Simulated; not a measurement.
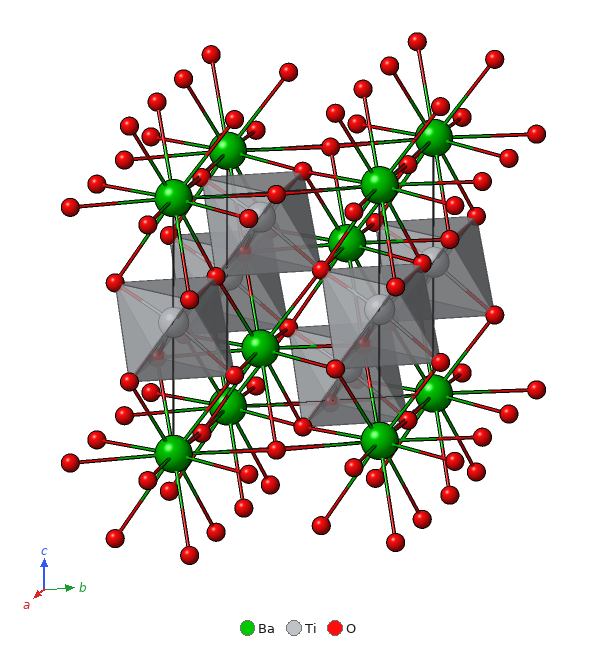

The figure gives a polyhedral picture of the atoms, viewed slightly off an axis. One conventional unit cell is outlined, and atoms on its boundary appear in each equivalent place. Some neighbours outside the box are added. Cell: a = 5.64 Å, b = 5.64 Å, c = 6.94 Å, α = 90.00°, β = 90.00°, γ = 120.00°.

The geometry is that of a structure as deposited in the Crystallography Open Database, scaled to 99.4 % of the listed volume, without relaxation. It went into a calculation with the program.

Q: What can be read from this drawing?

A: Its composition is BaTiO3. It belongs to space group R3m (No. 160) and has a rhombohedral (trigonal R) lattice. With Z = 3, the cell contains 3 Ba, 3 Ti, 9 O. The polyhedra are TiO6 octahedra; they share corners. Ba is surrounded by twelve O in a cuboctahedral arrangement at about 2.8 to 2.9 Å. Ti bonds to six O in a distorted octahedral arrangement at about 1.9 to 2.1 Å. O bonds to four Ba and two Ti in a distorted octahedral arrangement (about 2.8 to 2.9 Å to Ba, 1.9 to 2.1 Å to Ti). The bonds build a three-dimensional framework.

Method used: unnamed code, DFT, PAW plane waves, r2SCAN. It ran with E_cut = 500 eV, k-points about 0.26 Å⁻¹ apart, Fermi-Dirac smearing of 0.026 eV, no spin polarisation.

Q: What is the band gap, if any?

A: A semiconductor at this level, with a gap of 2.79 eV on the k-mesh.

Q: What charge does Bader's analysis assign to each element?

A: Ba +1.58 e; Ti +2.29 e; O -1.29 e.

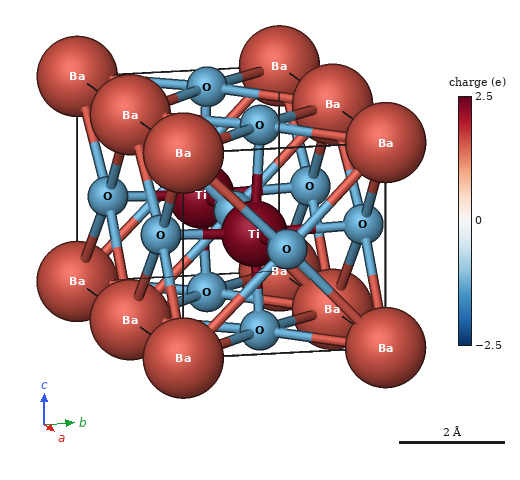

The atoms coloured by those charges. The run's cell of 10 atoms is drawn, so axes and origin can differ from the first picture.

Q: Is the structure in equilibrium?

A: No. The largest force is 0.14 eV/Å, on O. The pressure is 2.9 GPa, so the cell would expand.

The run behind this (10 atoms in its input) took 98 s on one thread (processor not recorded). The program was a development build.
